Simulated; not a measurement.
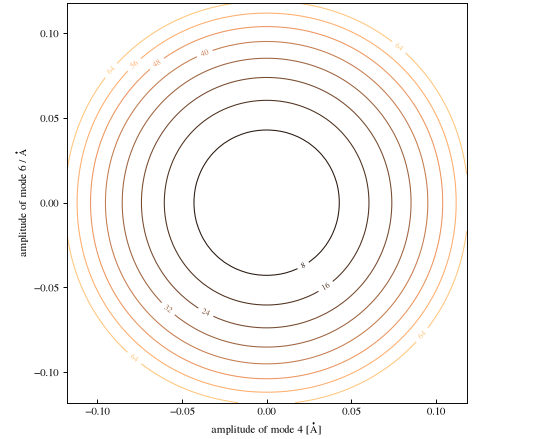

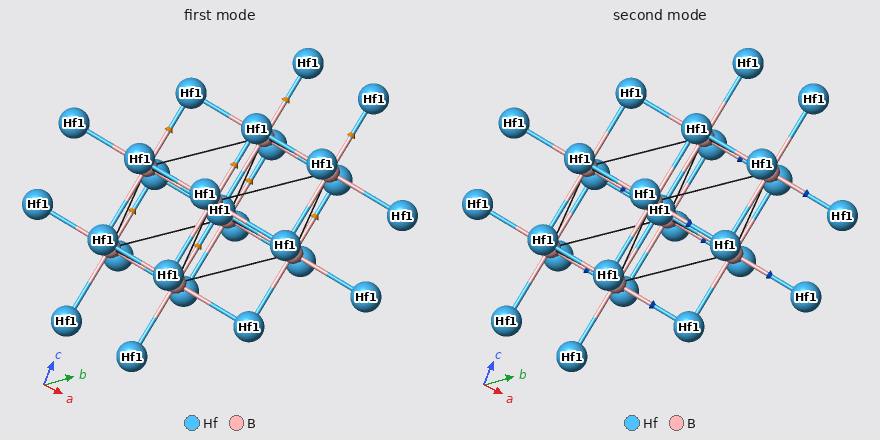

Energy landscape of HfB (Fm-3m, No. 225; 2 atoms in the cell). 
- The energy is mapped over two normal modes frozen in (zone-centre modes of the 2-atom cell of this scan).
- The first coordinate is: amplitude of mode 4 (453 cm⁻¹), largest displacement; the second: amplitude of mode 6 (453 cm⁻¹), largest displacement.
- Nothing is relaxed (the cell and all other modes fixed).
- Grid: 7 × 7 points; 10 points were computed and 39 follow by symmetry.
- Points are written as (first, second).
- Energies are in meV per cell, from the lowest grid point.
- The calculation used DFT PBE, scalar-relativistic, plane waves, PAW. Settings: cutoff 520 eV, k-mesh 16×16×16, gaussian smearing 0.15 eV, no spin polarisation.

The picture shows contour lines labelled in meV (none above 64). Between grid points the surface is interpolated. The second picture is the structure at the lowest point

Question: Describe this landscape.

Answer: The lowest grid point is at (0.000 Å, 0.000 Å). No other kind of well shows on this grid. The highest grid point, (−0.118 Å, −0.118 Å), lies 125 meV above the lowest.

Each point was launched as `dft run input.yaml --threads 1 --pin off --max-ram 2048MiB --backend cpu --events-out ev --progress --plain --runs-dir out`. The whole map (10 points run) took 7.7 min on 1 thread of Arm Neoverse V1, on a shared host.
